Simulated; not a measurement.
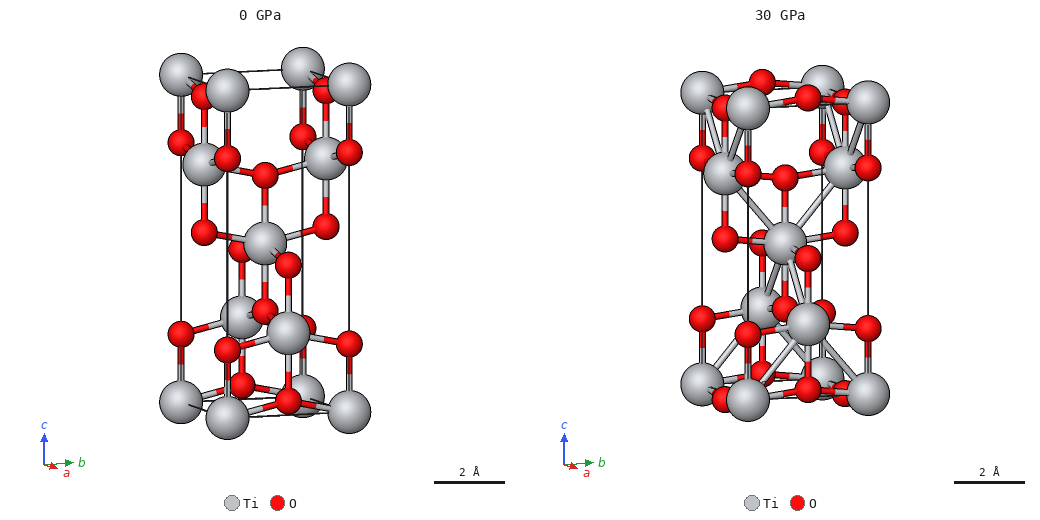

TiO₂, anatase, space group I4₁/amd (No. 141), relaxed (cell and atoms) under a series of hydrostatic pressures; the conventional cell is drawn at the lowest and the highest, to one scale (sticks follow a distance rule). The start was a measured structure from the Crystallography Open Database.

Alike in all runs: unnamed code; functional PBEsol; potentials built-in PAW; cutoff 420 eV; k mesh 10 × 10 × 10 on the run's cell of 6 atoms; occupations fermi-dirac, width 0.05 eV; no spin polarisation; no spin-orbit coupling.

```tsv
pressure (GPa)	volume (Å³/atom)	a (Å)	c (Å)	gap (eV)
0.0	11.312	3.770	9.552	2.12
2.0	11.189	3.764	9.476	2.11
5.0	11.013	3.756	9.368	2.09
10.0	10.734	3.746	9.178	2.04
20.0	?	?	?	?
30.0	9.792	3.717	8.507	1.74
```

**Fit a third-order Birch-Murnaghan equation to the rows given and use it to fill in the volume that is left out.**

The fit gives V0 = 11.31 Å³/atom, B0 = 180 GPa and B0′ = 2.2, which puts the volume at 20.0 GPa at 10.23 Å³/atom. The run gave volume 10.230 Å³/atom; a 3.731 Å; c 8.819 Å; gap 1.88 eV.

**Which axis yields most up to 30 GPa?**

The c axis: a −1.4 %, c −10.9 %, against −13.4 % in volume.

**How does the gap move over the whole range?**

It narrows from 2.12 to 1.74 eV.

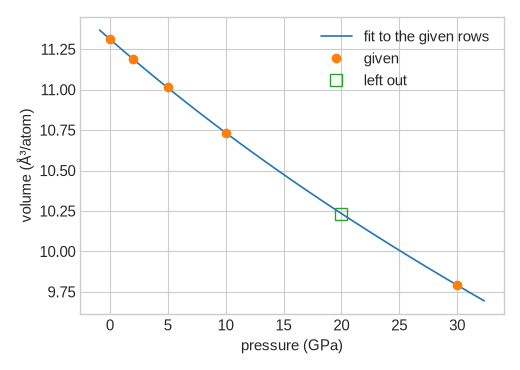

Volume against pressure, with the fit. The structure was kept in its own symmetry, so a change to another phase within this range wouldn't be seen. Gaps are the least found among the computed k-points, which can miss the band edges.

Caveat: the plane-wave basis is chosen anew once the cell has moved, so the energies of steps on either side of that aren't comparable; the pressure holds a Pulay correction of +0.8 GPa for the finite cutoff; semilocal functionals give gaps below the measured ones.

Cost: 6 timed runs behind this (PBEsol cell relaxation; inputs of 6 atoms) needed 50 to 72 s of wall time each (median 68 s), on one thread of Intel Xeon at 2.3 GHz. Launch command: `dft run input.yaml --threads 1 --pin off --max-ram 3584MiB --backend cpu --events-out ev --progress --plain --runs-dir out`. The hosts were shared with other jobs. The program was a development build.
